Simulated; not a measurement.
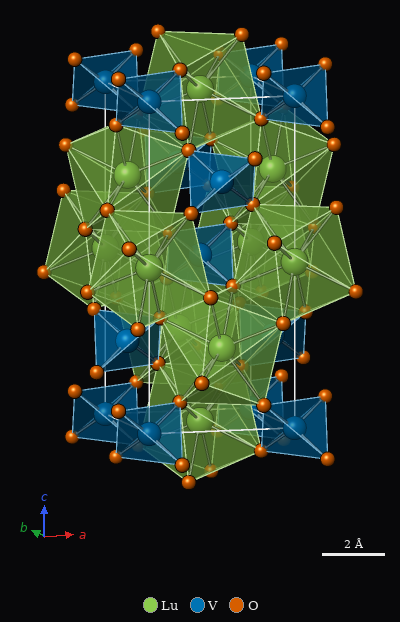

*The structure (polyhedral view of the cell 2 times as large as that of the calculation, set on its symmetry axes, seen slightly off an axis; polyhedra are completed across the faces of the cell). An atom can appear more than once, as a periodic image.*

LuVO₄: band-structure calculation

LuVO₄ (I4₁/a, 12 atoms in the cell), computed with DFT PBEsol, scalar-relativistic, plane waves, PAW, no spin polarisation.

The structure derives from a Materials Project entry.

The program's output:
```
Lu: projections on atomic orbitals take those of the free atom [Kr 4d10] 4f14 5s2 5p6 5d1 6s2, of charge +0.00 (hamiltonian.pseudopotentials.projection_atoms); the dataset's partial waves leave at most 5.1e-5 of an orbital's norm unspanned inside its sphere
scf.n_extra_bands = 30 over 62 filled bands (N_el = 124.0): the run solves 92 bands
Engine: dft, x86_64-unknown-linux-gnu
Pseudopotentials: kind: paw
Pseudopotential: Lu, paw, valence charge 25, recommended cutoff 420 eV (normal), Lu.paw
Pseudopotential: V, paw, valence charge 13, recommended cutoff 420 eV (normal), V.paw
Pseudopotential: O, paw, valence charge 6, recommended cutoff 420 eV (normal), O.paw
Functional definition: PBEsol
  exchange = pbesol_x
  correlation = pbesol_c
Crystal: 12 atoms, lattice volume = 134.219 Å³
Basis set: ecut = 420 eV, 2607 PW (Γ), exchange–correlation on 90×90×90 points (8 copies of the dense FFT grid, shifted against one another)
Bands: 92, of which v1, the nominal top of the filled ones, is band 62 counted from 1 (61 counted from 0)
Symmetry: 8 space group operations
Space group: I41/a (ITA 88), of the structure as read, at distance tolerance 5.1e-5 Å
k-points: 78 of 512
Non-local potential: Lu, projectors of the file, l = 0: 3, l = 1: 2, l = 2: 2, l = 3: 3
Non-local potential: V, projectors of the file, l = 0: 3, l = 1: 2, l = 2: 3, l = 3: 1
Non-local potential: O, projectors of the file, l = 0: 2, l = 1: 2, l = 2: 1
PAW form: soft (Blöchl's): semilocal exchange-correlation on the pseudo side does not see the compensation charge
PAW frozen core: Lu, regenerated for the run's functional, and the local potential with it (the file was generated under x = pbe(κ = 0.804, μ = 0.2195149727645171), c = pbe(β = 0.06672455060314922))
PAW frozen core: V, regenerated for the run's functional, and the local potential with it (the file was generated under x = pbe(κ = 0.804, μ = 0.2195149727645171), c = pbe(β = 0.06672455060314922))
PAW frozen core: O, regenerated for the run's functional, and the local potential with it (the file was generated under x = pbe(κ = 0.804, μ = 0.2195149727645171), c = pbe(β = 0.06672455060314922))
PAW one-centre angular grid: Lu, 590 points (default); XC on 64 Gauss nodes
PAW one-centre angular grid: V, 590 points (default); XC on 64 Gauss nodes
PAW one-centre angular grid: O, 110 points (default); XC on 64 Gauss nodes
Initial density: superposition of atomic densities (neutral atoms: chi_scale 0, normalization atom), corrected by the library's trained network
Initial wavefunctions: pseudopotential atomic-orbital guess
Functional: x = pbesol(κ = 0.804, μ = 0.12345679012345678), c = pbesol(β = 0.046)
SCF iter   1: F=—  HF=-39496.117068 eV  |F-HF|=—  |Δ(HF+E_count)|=         —  Δρ=1.62e-2  dr2=2.66e-1  ethr=1.77e-3  ⟨swp⟩=5.0  Hψ=31649  notcnv=0  defer=348
preconditioner: auto → Resta (q_TF=auto, 2.693 Å⁻¹)  ε∞=5.4  [insulator: Δε(μ)=2.455 eV  Ē_g=15.613 eV  σ=0.020 eV  W_gap=1.00  n_scr=36 (ndim 8)  ℏωp=32.7 eV  f_vac=0.036  D(μ)=0.00/eV (n_scr^D=0)  ε∞_Penn≈5.4]
SCF iter   2: F=—  HF=-39496.053614 eV  |F-HF|=—  |Δ(HF+E_count)|=   6.35e-2  Δρ=8.68e-3  dr2=1.12e-1  ethr=2.14e-4  ⟨swp⟩=2.4  Hψ=13530  notcnv=0  defer=1976
SCF iter   3: F=—  HF=-39496.042427 eV  |F-HF|=—  |Δ(HF+E_count)|=   1.12e-2  Δρ=4.07e-3  dr2=2.35e-2  ethr=9.03e-5  ⟨swp⟩=3.1  Hψ=8859  notcnv=0  defer=1976
SCF iter   4: F=—  HF=-39496.040042 eV  |F-HF|=—  |Δ(HF+E_count)|=   2.39e-3  Δρ=1.71e-3  dr2=3.67e-3  ethr=1.89e-5  ⟨swp⟩=2.3  Hψ=8503  notcnv=0  defer=1976
SCF iter   5: F=—  HF=-39496.039983 eV  |F-HF|=—  |Δ(HF+E_count)|=   5.88e-5  Δρ=7.09e-4  dr2=6.29e-4  ethr=2.96e-6  ⟨swp⟩=2.0  Hψ=10385  notcnv=0  defer=1976
SCF iter   6: F=—  HF=-39496.039724 eV  |F-HF|=—  |Δ(HF+E_count)|=   2.59e-4  Δρ=2.41e-4  dr2=7.65e-5  ethr=5.08e-7  ⟨swp⟩=2.0  Hψ=9569  notcnv=0  defer=1976
SCF iter   7: F=—  HF=-39496.039727 eV  |F-HF|=—  |Δ(HF+E_count)|=   3.26e-6  Δρ=5.93e-5  dr2=3.83e-6  ethr=6.17e-8  ⟨swp⟩=2.3  Hψ=10625  notcnv=0  defer=1976
SCF iter   8: F=—  HF=-39496.039728 eV  |F-HF|=—  |Δ(HF+E_count)|=   2.22e-7  Δρ=2.95e-5  dr2=1.67e-6  ethr=3.09e-9  ⟨swp⟩=2.1  Hψ=10026  notcnv=0  defer=1976
SCF iter   9: F=-39496.039728 eV  HF=-39496.039728 eV  |F-HF|=6.13e-9  |Δ(HF+E_count)|=   2.42e-8  Δρ=4.35e-6  dr2=3.08e-8  ethr=8.06e-11  ⟨swp⟩=17.1  Hψ=77698  notcnv=0
SCF 1 converged in 9 iterations: F = -39496.039728 eV  dr2 = 3.08e-8
  greatest PAW one-centre occupation: 1.000 electrons in one spin orbital (limit 2), on the V atom at site 3 (counted from 0), in its partial waves of l = 0
```

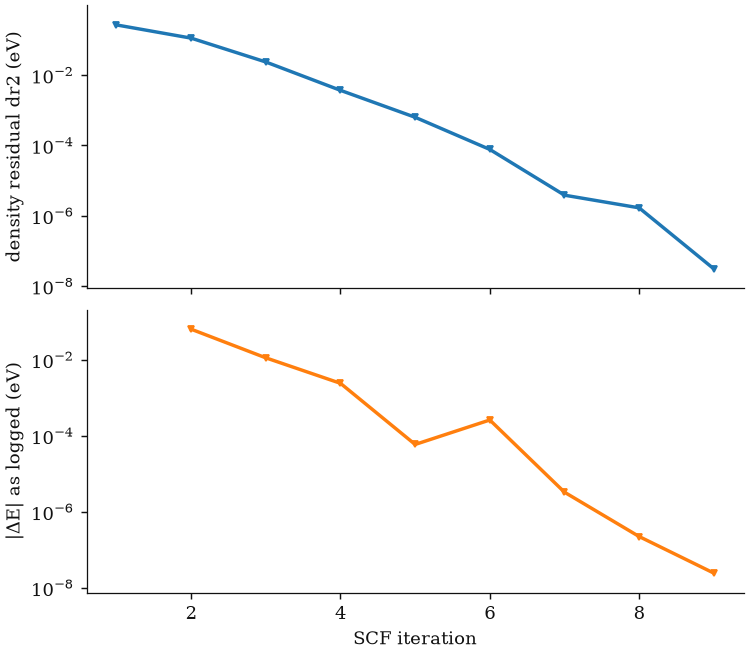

*Convergence of the self-consistent field: density residual dr2 and size of the energy change against the SCF iteration.*

The residual falls at every step.

```
NSCF: frozen V_eff on 94 k-points
NSCF: frozen V_eff on 242 k-points
SCF converged after 9 iterations
Free energy (F): -39496.039728 eV
Harris-Foulkes:  -39496.039728 eV  (|F-HF|=6.13e-9)
Internal energy: -39496.039728 eV  (E = F + TS)
E sigma→0 (E₀):  -39496.039728 eV
Fermi energy:    11.582813 eV
--- Per-component energies (eV) ---
  E_band       = -373.522797
  E_kinetic    = 2910.887116
  E_local      = -18053.426444  (includes V_loc(G=0)·N_el)
  E_nonlocal   = 1451.063795
  E_hartree    = 7440.363645
  E_xc         = -1276.867198
  E_vxc        = -1595.453924  (∫ρ·V_xc dr)
  E_paw        = -17894.420709  (= ΣΔE_a)
  E_vpaw       = 32.659956  (= ΣTr[D̂ρ^β])
  E_aug_tail   = 0.020419  (compensation charges beyond the density's cutoff)
  E_ewald      = -14076.626349
  E_core_change = 2.965997  (= ΣΔE_core)
  E_smearing   = -0.000000  (= −TS)
  E_closure    = -0.000000  (closes the sum)
  Σ components = -39496.039728   (vs F -39496.039728, Δ=0.00e0)
--- Forces (eV/Å), atoms counted from 1 ---
  atom   1  Lu     0.00000000    -0.00000000     0.00000000
  atom   2  Lu     0.00000000    -0.00000000     0.00000000
  atom   3  V      0.00000000     0.00000000     0.00000000
  atom   4  V      0.00000000     0.00000000     0.00000000
  atom   5  O     -0.00037930    -0.00004567     0.00034016
  atom   6  O      0.00004567    -0.00037930     0.00034016
  atom   7  O     -0.00004567     0.00037930     0.00034016
  atom   8  O      0.00037930     0.00004567     0.00034016
  atom   9  O     -0.00037930    -0.00004567    -0.00034016
  atom  10  O      0.00004567    -0.00037930    -0.00034016
  atom  11  O     -0.00004567     0.00037930    -0.00034016
  atom  12  O      0.00037930     0.00004567    -0.00034016
  max |Σ_I F_I| component: 1.52e-18 eV/Å
--- Stress (GPa, compression-positive) ---
        0.013251      -0.000000       0.000000
        0.000000       0.013251       0.000000
        0.000000       0.000000       0.011500
  P = ⅓ Tr σ = 0.0127 GPa (0.127 kbar)
--- Band table (eV; the first three rows and the last of 78) ---
  k-point 0: bands = ["-53.4790", "-53.4772", "-43.0279", "-43.0175", "-27.5349", "-27.5349", "-27.5304", "-27.5304", "-27.5285", "-27.5073", "-14.0317", "-13.9204", "-13.9204", "-13.8711", "-13.8711", "-13.7037", "-7.3319", "-5.9161", "-5.9117", "-5.8589", "-5.8115", "-5.8115", "-5.5950", "-5.5950", "5.6852", "5.7754", "5.7841", "5.9895", "5.9895", "6.0866", "6.1966", "7.0420", "7.2920", "7.5027", "7.5027", "7.5609", "7.5790", "7.5790", "7.8281", "7.9691", "7.9691", "8.1541", "8.2624", "8.2680", "8.2680", "8.3261", "8.4147", "8.4147", "8.4628", "8.4694", "8.5798", "8.6011", "8.6011", "8.7824", "8.9083", "8.9083", "8.9185", "8.9185", "9.5137", "9.9245", "10.3098", "10.3098", "12.8557", "13.3147", "13.5382", "13.6283", "14.5401", "14.5401", "15.1150", "15.1150", "15.6080", "15.7243", "16.8202", "17.1538", "17.3941", "18.2600", "19.1716", "19.4322", "19.4709", "19.4709", "20.1172", "20.1172", "20.6736", "23.0999", "23.2390", "24.3289", "24.3289", "24.5834", "24.6988", "25.2919", "25.5311", "25.5311"]
  k-point 1: bands = ["-53.4789", "-53.4772", "-43.0275", "-43.0179", "-27.5351", "-27.5348", "-27.5324", "-27.5306", "-27.5259", "-27.5078", "-14.0340", "-13.9308", "-13.9211", "-13.8783", "-13.8590", "-13.7049", "-7.2174", "-5.9442", "-5.9211", "-5.8838", "-5.8569", "-5.7824", "-5.6281", "-5.6063", "5.5112", "5.8071", "5.8689", "6.0605", "6.0969", "6.2545", "6.3614", "6.9334", "7.0473", "7.3603", "7.5273", "7.5295", "7.5479", "7.6532", "7.8032", "7.9609", "7.9977", "8.1414", "8.2592", "8.2704", "8.3189", "8.3214", "8.3742", "8.4290", "8.4420", "8.4617", "8.4855", "8.5606", "8.6395", "8.7731", "8.8792", "8.9329", "8.9768", "9.1639", "9.5610", "9.8878", "10.1405", "10.2338", "12.9591", "13.3785", "13.5984", "13.6607", "14.5401", "14.6754", "14.7886", "15.0278", "15.6012", "15.7319", "17.1376", "17.2599", "17.4134", "18.2137", "19.1221", "19.4179", "19.4759", "19.5990", "19.9022", "20.1730", "20.7354", "23.0762", "23.1378", "23.6351", "23.6511", "23.8027", "24.4874", "25.1524", "25.5616", "26.2035"]
  k-point 2: bands = ["-53.4787", "-53.4774", "-43.0263", "-43.0190", "-27.5357", "-27.5345", "-27.5344", "-27.5312", "-27.5222", "-27.5092", "-14.0358", "-13.9567", "-13.9200", "-13.8920", "-13.8288", "-13.7114", "-6.9175", "-6.0968", "-6.0581", "-5.9179", "-5.8103", "-5.7300", "-5.6969", "-5.6421", "5.5383", "5.8171", "6.0735", "6.1096", "6.2347", "6.4983", "6.5183", "6.8038", "6.9296", "7.0079", "7.4617", "7.4809", "7.5296", "7.7416", "7.8718", "7.9238", "7.9980", "8.1293", "8.2666", "8.2889", "8.3143", "8.3289", "8.3509", "8.3814", "8.4473", "8.4993", "8.4996", "8.5475", "8.5576", "8.6320", "8.8474", "9.0895", "9.1971", "9.2652", "9.6236", "9.8103", "9.8490", "10.0788", "13.1155", "13.4797", "13.5459", "13.8539", "14.3030", "14.5546", "14.8923", "14.9480", "15.5176", "15.6754", "17.2935", "17.4315", "17.8650", "18.1232", "19.1323", "19.3704", "19.5667", "19.6071", "19.8072", "20.2760", "20.7814", "22.5030", "22.6200", "22.6593", "22.9233", "23.4972", "23.9109", "24.6407", "26.0565", "26.6662"]
  k-point 77: bands = ["-53.4781", "-53.4781", "-43.0227", "-43.0227", "-27.5388", "-27.5388", "-27.5265", "-27.5265", "-27.5179", "-27.5179", "-13.9947", "-13.9947", "-13.8785", "-13.8785", "-13.7933", "-13.7933", "-6.6672", "-6.6672", "-5.8635", "-5.8635", "-5.8386", "-5.8386", "-5.5729", "-5.5729", "5.3226", "5.3226", "6.1672", "6.1672", "6.5653", "6.5653", "6.8350", "6.8350", "6.9162", "6.9162", "7.3850", "7.3850", "7.5765", "7.5765", "7.8862", "7.8862", "8.0360", "8.0360", "8.1997", "8.1997", "8.2895", "8.2895", "8.3724", "8.3724", "8.4256", "8.4256", "8.5021", "8.5021", "8.6296", "8.6296", "8.7247", "8.7247", "9.6505", "9.6505", "9.8191", "9.8191", "10.2176", "10.2176", "13.0220", "13.0220", "13.3941", "13.3941", "14.3927", "14.3927", "15.2918", "15.2918", "15.5693", "15.5693", "17.2872", "17.2872", "18.3122", "18.3122", "19.6821", "19.6821", "19.7174", "19.7174", "19.9139", "19.9139", "20.1847", "20.1847", "23.5402", "23.5402", "24.5883", "24.5883", "25.0628", "25.0628", "25.2945", "25.2945"]
--- Löwdin populations: 12 sites ---
  site symbol       q [e]
     0     Lu     23.9843
     1     Lu     23.9843
     2      V     11.6226
     3      V     11.6226
     4      O      6.5590
     5      O      6.5590
     6      O      6.5590
     7      O      6.5590
     8      O      6.5590
     9      O      6.5590
    10      O      6.5590
    11      O      6.5590
  spilling = 0.002531 (of n_electrons = 124.000000)
```

File populations.tsv:
```
# site	symbol	l	j	q
# orbitals = lowdin
# n_electrons = 124.000000
# spilling = 0.002531
# projection_atom_Lu: [Kr 4d10] 4f14 5s2 5p6 5d1 6s2
0	Lu	0_5S	-	1.985353
0	Lu	0_6S	-	0.374617
0	Lu	1_5P	-	5.982182
0	Lu	2_5D	-	1.654612
0	Lu	3_4F	-	13.987551
1	Lu	0_5S	-	1.985353
1	Lu	0_6S	-	0.374617
1	Lu	1_5P	-	5.982182
1	Lu	2_5D	-	1.654612
1	Lu	3_4F	-	13.987551
2	V	0_3S	-	1.981943
2	V	0_4S	-	0.356823
2	V	1_3P	-	5.967192
2	V	2_3D	-	3.316643
3	V	0_3S	-	1.981943
3	V	0_4S	-	0.356823
3	V	1_3P	-	5.967192
3	V	2_3D	-	3.316643
4	O	0_2S	-	1.726850
4	O	1_2P	-	4.832184
5	O	0_2S	-	1.726850
5	O	1_2P	-	4.832184
6	O	0_2S	-	1.726850
6	O	1_2P	-	4.832184
7	O	0_2S	-	1.726850
7	O	1_2P	-	4.832184
8	O	0_2S	-	1.726850
8	O	1_2P	-	4.832184
9	O	0_2S	-	1.726850
9	O	1_2P	-	4.832184
10	O	0_2S	-	1.726850
10	O	1_2P	-	4.832184
11	O	0_2S	-	1.726850
11	O	1_2P	-	4.832184
```

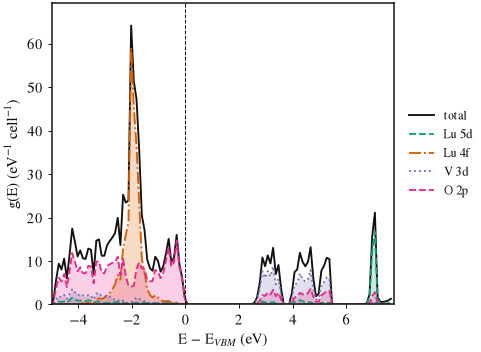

*Density of states (projected on Löwdin-orthogonalised atomic shells), with energies from the valence-band top.*

There is a gap of 2.55 eV on the k-point mesh.

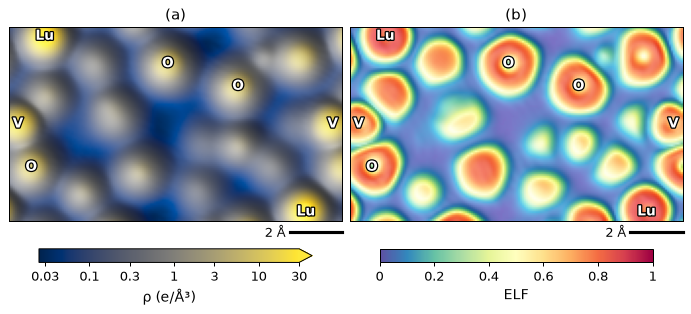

*(a) valence pseudo-density; (b) electron localisation function on the (111) plane of the conventional cell.*

V–O (1.72 Å): ρ is about 1.3 e/Å³ halfway; the ELF is about 0.30 at the midpoint. Away from the nuclei the density in this plane falls to 0.03 e/Å³ at its lowest. The strong features right at Lu and V lie inside the PAW spheres (semicore, d or f shells) and say nothing about bonding. In a PAW calculation such maps are meaningful between the atoms, not at the nuclei.

The run was set up as follows.

The input:
```yaml
crystal:
  lattice:
    - [-2.476850517, 2.476850517, 5.4696024711]
    - [2.476850517, -2.476850517, 5.4696024711]
    - [2.476850517, 2.476850517, -5.4696024711]
  atoms:
    - { symbol: Lu, position: [0.5, 0.5, 0.0] }
    - { symbol: Lu, position: [0.25, 0.75, 0.5] }
    - { symbol: V, position: [0.0, 0.0, 0.0] }
    - { symbol: V, position: [0.75, 0.25, 0.5] }
    - { symbol: O, position: [0.9310029208, 0.8248663759, 0.592510981] }
    - { symbol: O, position: [0.5748663759, 0.482355395, 0.3938634552] }
    - { symbol: O, position: [0.0884919398, 0.1810029208, 0.6061365448] }
    - { symbol: O, position: [0.232355395, 0.3384919398, 0.407489019] }
    - { symbol: O, position: [0.517644605, 0.9115080602, 0.092510981] }
    - { symbol: O, position: [0.6615080602, 0.0689970792, 0.8938634552] }
    - { symbol: O, position: [0.1751336241, 0.767644605, 0.1061365448] }
    - { symbol: O, position: [0.8189970792, 0.4251336241, 0.907489019] }
basis:
  ecutwfc: 420
kpoints:
  mp_grid: { grid: [8, 8, 8] }
  band_path:
    path:
      - [[0.0, 0.0, 0.0], [0.0, 0.0, 0.5], [0.25, 0.25, 0.25], [0.0, 0.5, 0.0], [0.0, 0.0, 0.0], [0.5, 0.5, -0.5], [0.30126584, 0.69873416, -0.30126584]]
      - [[-0.30126584, 0.30126584, 0.30126584], [0.0, 0.0, 0.0]]
      - [[0.0, 0.0, 0.5], [-0.10253168, 0.10253168, 0.5]]
      - [[0.5, 0.5, -0.10253168], [0.5, 0.5, -0.5]]
    npoints: 10
hamiltonian:
  xc: pbesol
scf:
  occupations: { method: gaussian, width: 0.02 }
  n_extra_bands: 30
output:
  forces: true
  stress: true
  eigenvalues: true
  populations: true
  dos: { projected: true, de: 0.02, nscf_kmesh: { grid: [12, 12, 12] } }
  bader: false
  write_density: true
  write_potential: true
  elf: true
  volumetric_format: npy
```

Launched with:
```bash
dft run input.yaml --threads 4 --pin off --max-ram 10240MiB --backend cpu --events-out ev --progress --plain --runs-dir out
```

Key numbers:

```csv
quantity,value
outcome,converged
space group (tolerance 0.01 Å),I4₁/a (88)
electrons treated,124
free energy,−39496.0397 eV
Fermi energy,11.583 eV
gap on the k-point mesh,2.55 eV
gap on the band path,2.55 eV
pressure,0.01 GPa
largest force (length of the vector),0.001 eV/Å
hardware,"4 threads of Intel Xeon @ 2.50GHz (Skylake/Cascade Lake), 189 GiB of memory available, shared host"
wall time,1.9 min (CPU time 7.3 min)
peak memory,1.9 GiB
```
